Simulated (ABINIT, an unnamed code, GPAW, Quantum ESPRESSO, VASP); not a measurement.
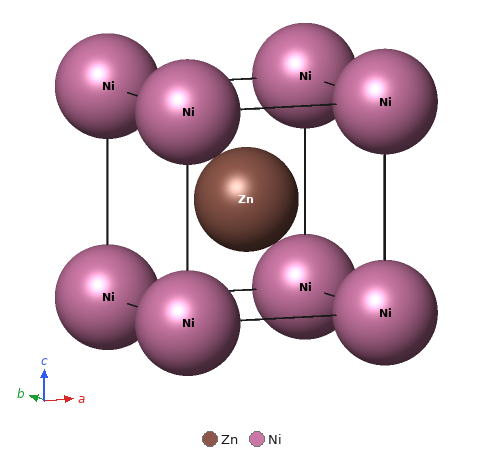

ZnNi, caesium chloride (CsCl, B2) type, space group Pm-3m (No. 221), a = 2.908 Å, b = 2.908 Å, c = 2.908 Å, α = 90.00°, β = 90.00°, γ = 90.00° (12.30 Å³/atom). The image is a spheres-only drawing of a crystal, viewed slightly off an axis. The conventional unit cell is drawn as a box. The cell is a structure as deposited in the Crystallography Open Database.

The cell was scaled uniformly, at fixed shape and fractional positions, in five programs or potential sets. Alike in all runs: functional PBE; k mesh 9 × 9 × 9 on the run's cell of 2 atoms; occupations fermi-dirac, width 0.05 eV; collinear spin, ferromagnetic start; no spin-orbit coupling.

Energies from Quantum ESPRESSO (SSSP 1.3 efficiency):

| volume (Å³/atom) | E − E(lowest point) (meV/atom) |
| --- | --- |
| 11.562 | 12.06 |
| 11.808 | 3.36 |
| 12.054 | 0.00 |
| 12.300 | 1.31 |
| 12.545 | 6.83 |
| 12.791 | 16.06 |
| 13.037 | 28.58 |

Q: Fit a third-order Birch-Murnaghan equation of state to these points.

A: V0 = 12.10 Å³/atom (a0 = 2.893 Å), B0 = 147 GPa and B0′ = 4.9. V0 lies 1.6 % below the volume of the cell as given.

The same fit in all programs:

| program | V0 (Å³/atom) | a0 (Å) | B0 (GPa) | B0′ |
| --- | --- | --- | --- | --- |
| Quantum ESPRESSO (SSSP 1.3 efficiency) | 12.10 | 2.893 | 147 | 4.9 |
| ABINIT (JTH PAW PBE v2.0) | ? | ? | ? | ? |
| GPAW (PAW data 1.2.1) | 12.11 | 2.894 | 151 | 4.9 |
| VASP (PBE potentials, release 64 Zn, Ni) | 12.13 | 2.895 | 146 | 5.0 |
| unnamed-code LAPW (all-electron) | 12.09 | 2.892 | 147 | 4.9 |

Q: What does ABINIT (JTH PAW PBE v2.0) give?

A: V0 = 12.13 Å³/atom, a0 = 2.895 Å, B0 = 147 GPa and B0′ = 4.8. The other rows span 12.09 to 12.13 Å³/atom and 146 to 151 GPa.

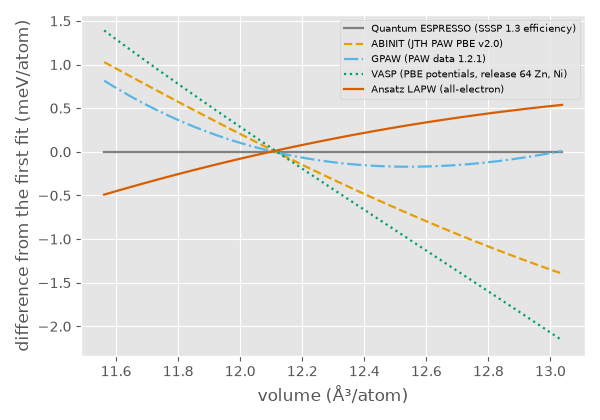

Each fitted curve, counted from its own minimum, less that of Quantum ESPRESSO (SSSP 1.3 efficiency). With one functional throughout, the spread comes from potentials, basis sets and numerical settings; B0′ is uncertain by a few tenths over so narrow a range. Each run keeps the magnetic state that it reached from a ferromagnetic start.

Cost of the runs:

|  | Quantum ESPRESSO | ABINIT | GPAW | VASP | unnamed code |
| --- | --- | --- | --- | --- | --- |
| wall time | – | – | – | – | 90 s |
| run on | 1 thread | 1 thread | 1 thread | 1 core | 2 threads |
| processor | Arm Neoverse V1 | Intel Xeon Platinum 8488C (Sapphire Rapids) | Arm Neoverse V2 | Intel Xeon Platinum 8488C (Sapphire Rapids) | Intel Xeon 6975P-C (Granite Rapids) |
| launch command | `OMP_NUM_THREADS=1 pw.x -in pw.in > pw.out` | `abinit run.abi > log 2>&1` | `OMP_NUM_THREADS=1 python run.py` | `mpirun -np 1 vasp_std > vasp.out` | not recorded |

Timed once on a shared host, so it is rough; covers the whole scan over volumes. The unnamed code was a development build. The version of Quantum ESPRESSO was 7.5.
